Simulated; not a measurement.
System: VMo12S26 (cell with a defect).

Input

```
crystal:
  lattice:
    - [1.5925883332, 6.4363691201, 7.4383206521]
    - [-6.3703533327, -1.8389626057, 7.4383206521]
    - [4.7777649996, -4.5974065144, 7.4383206521]
  atoms:
    - { symbol: V, position: [0.0773786216, 0.6920116794, 0.2306092995], spin: 3.0 }
    - { symbol: Mo, position: [1.0000730593, 1.0003559946, 0.9995237344] }
    - { symbol: Mo, position: [0.1542219221, 0.3835932536, 0.4621251387] }
    - { symbol: Mo, position: [0.308819495, 0.7689177175, 0.9221633273] }
    - { symbol: Mo, position: [0.3856077594, 0.4609684257, 0.1533508779] }
    - { symbol: Mo, position: [0.5394483961, 0.8456318071, 0.6146286547] }
    - { symbol: Mo, position: [0.7688832887, 0.9234455282, 0.3075408205] }
    - { symbol: Mo, position: [0.2309826012, 0.0760105924, 0.6927641078] }
    - { symbol: Mo, position: [0.461297289, 0.1541844961, 0.3842877122] }
    - { symbol: Mo, position: [0.6160340261, 0.537954142, 0.8458404651] }
    - { symbol: Mo, position: [0.6926061965, 0.2305870997, 0.0766920165] }
    - { symbol: Mo, position: [0.8461769907, 0.6147361387, 0.5388501869] }
    - { symbol: Mo, position: [0.9233463826, 0.3072377341, 0.7691974402] }
    - { symbol: S, position: [0.4804185388, 0.0951175783, 0.6337094638] }
    - { symbol: S, position: [0.403366237, 0.403420987, 0.4031453469] }
    - { symbol: S, position: [0.5581577238, 0.7873670319, 0.8640736278] }
    - { symbol: S, position: [0.7108431867, 0.1726842587, 0.3260995018] }
    - { symbol: S, position: [0.7887676392, 0.8644079131, 0.556618] }
    - { symbol: S, position: [0.941795341, 0.2493085559, 0.0187527839] }
    - { symbol: S, position: [0.1727851737, 0.325557722, 0.7113138304] }
    - { symbol: S, position: [0.6346935995, 0.480093952, 0.0950767601] }
    - { symbol: S, position: [0.8655214875, 0.5564429938, 0.7877989353] }
    - { symbol: S, position: [0.0193481821, 0.9367116167, 0.2484977537] }
    - { symbol: S, position: [0.0951626951, 0.6340675752, 0.4753748901] }
    - { symbol: S, position: [0.2498484259, 0.0180707807, 0.9420209877] }
    - { symbol: S, position: [0.3220733597, 0.7098783624, 0.1726562983] }
    - { symbol: S, position: [0.3406834044, 0.955479812, 0.4940442063] }
    - { symbol: S, position: [0.2632616458, 0.2635405148, 0.2630738345] }
    - { symbol: S, position: [0.4181946356, 0.6474828872, 0.7243757438] }
    - { symbol: S, position: [0.5710217238, 0.032798074, 0.1861835845] }
    - { symbol: S, position: [0.6487360784, 0.7243851435, 0.4165804737] }
    - { symbol: S, position: [0.8018158302, 0.109260292, 0.8788158174] }
    - { symbol: S, position: [0.0328118876, 0.1857674617, 0.5713938243] }
    - { symbol: S, position: [0.4946505545, 0.3401594132, 0.9551713306] }
    - { symbol: S, position: [0.7254417703, 0.416500665, 0.6478194731] }
    - { symbol: S, position: [0.8829772861, 0.800295396, 0.1120565792] }
    - { symbol: S, position: [0.9588217646, 0.4976863558, 0.3387581131] }
    - { symbol: S, position: [0.109788405, 0.8779288753, 0.8020969159] }
    - { symbol: S, position: [0.1856315746, 0.5734881997, 0.0362442122] }
  host:
    lattice:
      - [1.5925883332, 0.9194813029, 7.4383206521]
      - [-1.5925883332, 0.9194813029, 7.4383206521]
      - [0.0, -1.8389626057, 7.4383206521]
    atoms:
      - { symbol: Mo, position: [0.9997777381, 0.9997777381, 0.9997777381] }
      - { symbol: S, position: [0.4031332036, 0.4031332036, 0.4031332036] }
      - { symbol: S, position: [0.2630900582, 0.2630900582, 0.2630900582] }
basis:
  ecutwfc: 420
  xc_grid: 2
kpoints:
  mp_grid: { grid: [2, 2, 2], shift: [0.5, 0.5, 0.5] }
hamiltonian:
  xc: pbe
scf:
  occupations: { method: gaussian, width: 0.01 }
output:
  forces: true
  stress: false
  eigenvalues: true
  populations: true
  charged_corrections:
    defect_position: [0.07670082, 0.69208543, 0.23054697]
    epsilon: [[12.8691, 0.0, 0.0], [0.0, 12.8691, 0.0], [0.0, 0.0, 3.2679]]
  write_density: true
  write_potential: true
  elf: true
  volumetric_format: npy
magnetization:
  spin_polarized: true
relax:
  adjacent_minimum: "off"
  f_tol: 0.025
  max_steps: 45
```

Launched as:

```sh
dft run input.yaml --threads 4 --pin off --max-ram 10240MiB --backend cpu --events-out ev --progress --plain --runs-dir out
```

Spin-polarised.

All numbers below come from DFT PBE, scalar-relativistic, plane waves, PAW.

Q: What can the converged valence pseudo-density and electron localisation function tell about the bonding?

A: Mo–S (2.41 Å): ρ is about 0.6 e/Å³ halfway; the ELF peaks at about 0.85 in the valence shell of S, 0.8 Å from its nucleus, and is about 0.45 at the midpoint.

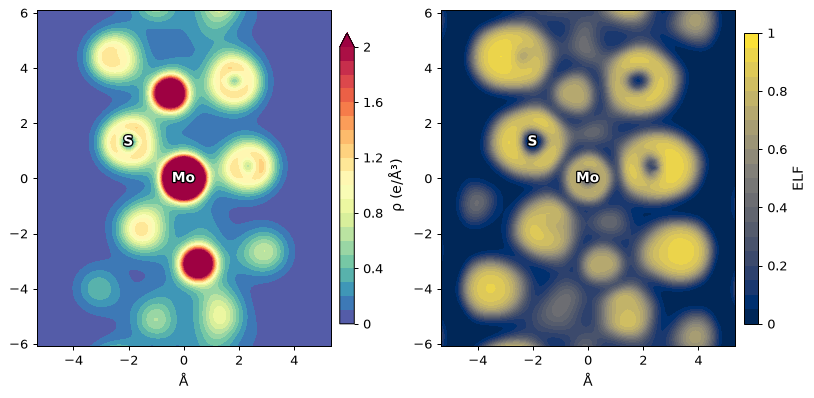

Computed valence pseudo-density and electron localisation function on the (110) plane of the calculation cell, in this order. Atoms just off the plane (Mo, 0.6 Å away and S, 0.3 Å away) can leave unmarked features too.

In a PAW calculation such maps are meaningful between the atoms, not at the nuclei.

The PBE relaxation behind this (39 atoms in its input) took 2 min of wall time on 4 threads of Intel Xeon Platinum 8488C (Sapphire Rapids), with a peak memory of 3.9 GiB. The machine was shared, so the time is rough. The program was a development build.
